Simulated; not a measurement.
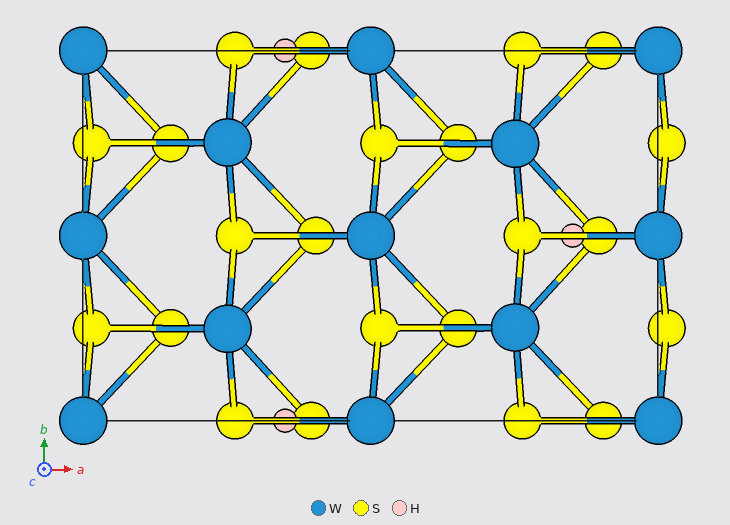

A ball-and-stick picture of a crystal structure, seen along the c axis. One conventional unit cell is framed, with atoms on its boundary repeated.

Size of the cell: a = 11.043 Å, b = 6.375 Å, c = 8.332 Å, α = 90.00°, β = 116.22°, γ = 90.00°.

Contacts drawn as bonds: H–S up to 1.66 Å, S–W up to 3.04 Å (cut-off distances).

The composition is HW4S8.

### What kind of lattice is this?

Base-centred monoclinic.

### What is the coordination of H?

One S at about 1.4 Å.

### What kind of network do the bonds form?

The contacts within bonding distance build HW4S8 layers parallel to (001).

Provenance: a structure listed in the Materials Project, repeated into a supercell with a point defect put in. Later steps of the study changed the cell or its atoms. The program was used for an electronic-structure calculation on it.

Run time: a run of the PBE path search behind this (13 atoms in its input) took 8.9 min of wall time on 4 threads of Intel Xeon Platinum 8488C (Sapphire Rapids), with a peak memory of 2.2 GiB. The host was shared with other jobs. The program was a development build.
